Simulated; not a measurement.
System: ZnSe, space group F-43m (No. 216), 2 atoms in the cell.

```cif
data_structure
_symmetry_space_group_name_H-M 'P 1'
_symmetry_Int_Tables_number 1
_cell_length_a 4.0536
_cell_length_b 4.0536
_cell_length_c 4.0536
_cell_angle_alpha 60.000
_cell_angle_beta 60.000
_cell_angle_gamma 60.000
_cell_volume 47.10
loop_
_atom_site_label
_atom_site_type_symbol
_atom_site_fract_x
_atom_site_fract_y
_atom_site_fract_z
_atom_site_occupancy
Zn1 Zn 0.00000 0.00000 0.00000 1
Se1 Se 0.75000 0.75000 0.75000 1
```

DFT PBE, scalar-relativistic, plane waves, PAW, no spin polarisation, 8×8×8 k mesh, 420 eV cutoff, Gaussian smearing of 0.01 eV.

What does the optical spectrum look like?

The smallest direct gap is 1.15 eV; Im ε reaches a twentieth of its peak at about 1.5 eV. The most prominent peaks of Im ε lie at 3.4 eV (8.6), 5.3 eV (22) and 6.9 eV (9.9). All three diagonal components agree, so the response is isotropic. It absorbs visible light at this level: direct transitions start below the visible range, in the infrared (semilocal gaps are too small, so the true onset lies higher).

Independent particles: no excitons or local fields.

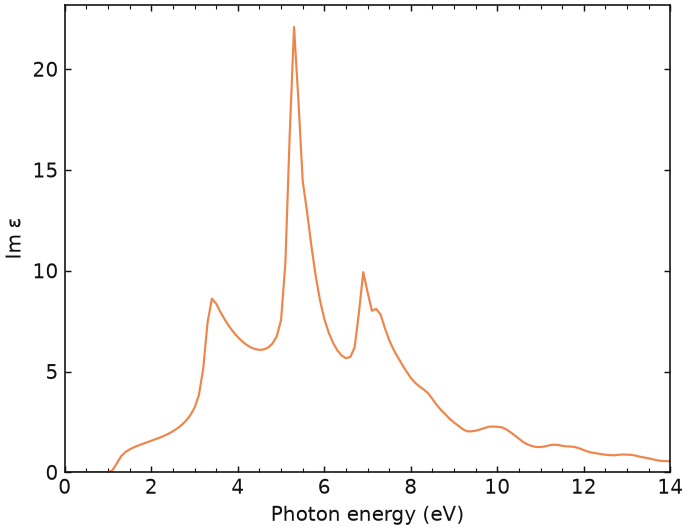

Imaginary part of the dielectric function from interband transitions, 14×14×14 mesh, 0.1 eV broadening.

The run behind this (2 atoms in its input, 3 SCF iterations) took 20 s on one thread of Intel Xeon 6975P-C (Granite Rapids), with a peak memory of 0.88 GiB. Command: `dft run input.yaml --threads 1 --pin off --max-ram 3072MiB --backend cpu --events-out ev --progress --plain --runs-dir out`. The host was shared, so the time is rough. The program was a development build.
